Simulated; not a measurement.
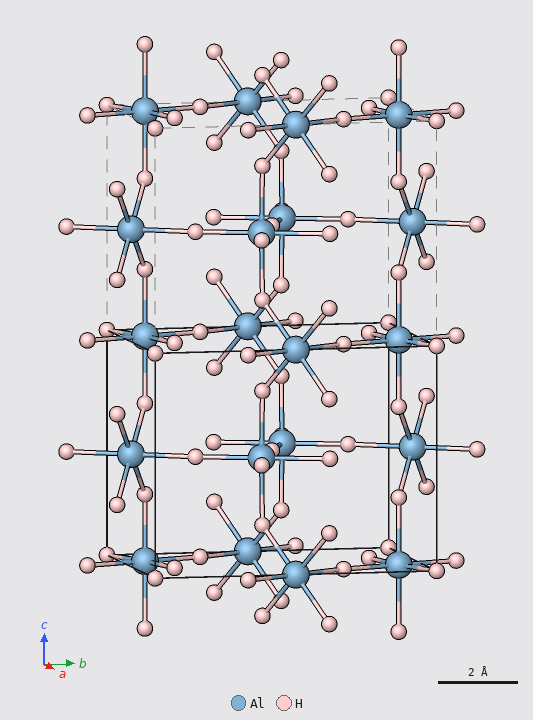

View slightly off an axis, drawn as a ball-and-stick model. The conventional unit cell (solid box) is repeated to 1×1×2 cells. A few atoms beyond the faces are included.

Unit-cell dimensions: a = 5.38 Å, b = 7.34 Å, c = 5.75 Å, α = 90.00°, β = 90.00°, γ = 90.00°.

Bonds shown: Al–H up to 2.08 Å (cut-off distances).

The composition is AlH3.

Question: Give the coordination environment of H.

Answer: Each H has two Al at about 1.7 to 1.8 Å.

Question: What lies around Al?

Answer: Six H in an octahedral arrangement at about 1.7 to 1.8 Å. Some metal-metal contacts may not be counted.

Question: What kind of network do the bonds form?

Answer: The bonds build a three-dimensional framework.

Its origin is a structure listed in the Materials Project. Earlier steps of the study may have refined or changed the cell and positions. It was run through an electronic-structure code as a DFT input.

Cost: the run behind this (24 atoms in its input) needed 21 s on one thread of AMD EPYC 7R13 (Zen 3). Launch command: `dft run input.yaml --threads 1 --pin off --max-ram 2560MiB --backend cpu --events-out ev --progress --plain --runs-dir out`. The host was shared, and the program was a development build.
